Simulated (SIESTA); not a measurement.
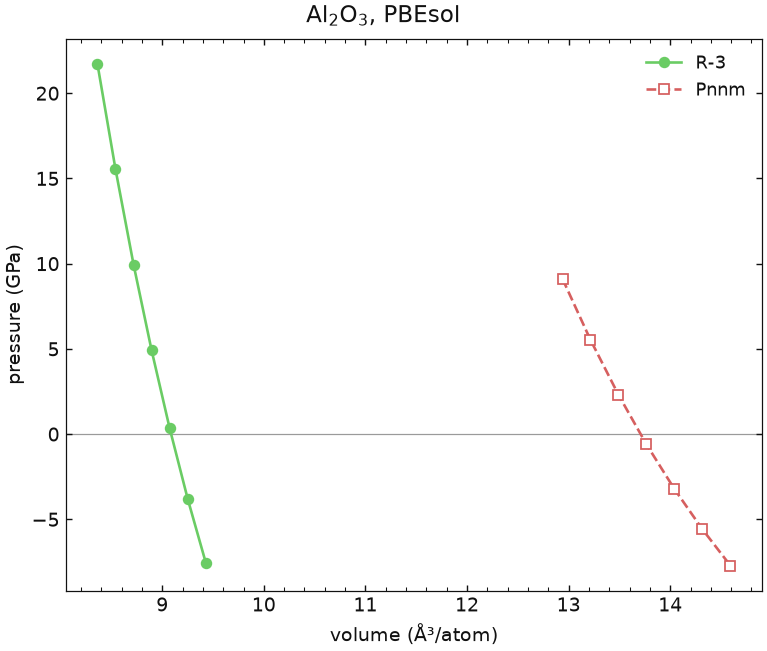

The plot gives the computed pressure against volume, with one curve for each structure, for Al₂O₃.

Calculation (SIESTA 5.4.2): DFT in numerical atomic orbitals with pseudopotentials, no spin polarisation; energies at scaled volumes of the given cell, shape and fractions fixed, counted from the fit's minimum, third-order Birch-Murnaghan fit. Level: PBEsol.

- occupations: Fermi–Dirac
- smearing width: 0.05 eV
- potentials: PseudoDojo 0.4 standard, converted to PSML, two zetas on semicore shells

Settings that differ: R-3: k mesh 5×5×5; Pnnm: k mesh 4×2×7.

> Order the curves by fitted equilibrium volume, smallest first.

R-3 9.086, Pnnm 13.706 Å³/atom.

> Order the curves by fitted bulk modulus, smallest first.

Pnnm 140.4, R-3 220.7 GPa.

Caveats: mulliken charges of long orbitals; the atomic fractions, and in a volume scan the shape, are frozen while scaling, which makes layered, chain and framework solids too stiff.

The computed values:

R-3:
```json
{"volume (Å³/atom)": "8.3619", "pressure (GPa)": "21.73"}
{"volume (Å³/atom)": "8.5398", "pressure (GPa)": "15.55"}
{"volume (Å³/atom)": "8.7177", "pressure (GPa)": "9.95"}
{"volume (Å³/atom)": "8.8956", "pressure (GPa)": "4.91"}
{"volume (Å³/atom)": "9.0736", "pressure (GPa)": "0.33"}
{"volume (Å³/atom)": "9.2515", "pressure (GPa)": "-3.82"}
{"volume (Å³/atom)": "9.4294", "pressure (GPa)": "-7.56"}
```

Pnnm:
```json
{"volume (Å³/atom)": "12.94", "pressure (GPa)": "9.11"}
{"volume (Å³/atom)": "13.22", "pressure (GPa)": "5.53"}
{"volume (Å³/atom)": "13.49", "pressure (GPa)": "2.31"}
{"volume (Å³/atom)": "13.77", "pressure (GPa)": "-0.60"}
{"volume (Å³/atom)": "14.04", "pressure (GPa)": "-3.22"}
{"volume (Å³/atom)": "14.32", "pressure (GPa)": "-5.58"}
{"volume (Å³/atom)": "14.59", "pressure (GPa)": "-7.71"}
```

Wall time of the runs with 10 atoms in the input, where recorded: PBEsol single point (12 runs), 3.7 to 6.5 min each; PBEsol equation of state (2 runs), 28 to 40 min each. They ran on one thread of AMD EPYC 9R45 (Zen 5) or Arm Neoverse V2. This isn't a like-for-like benchmark. The hosts were shared with other jobs, which can slow a run.
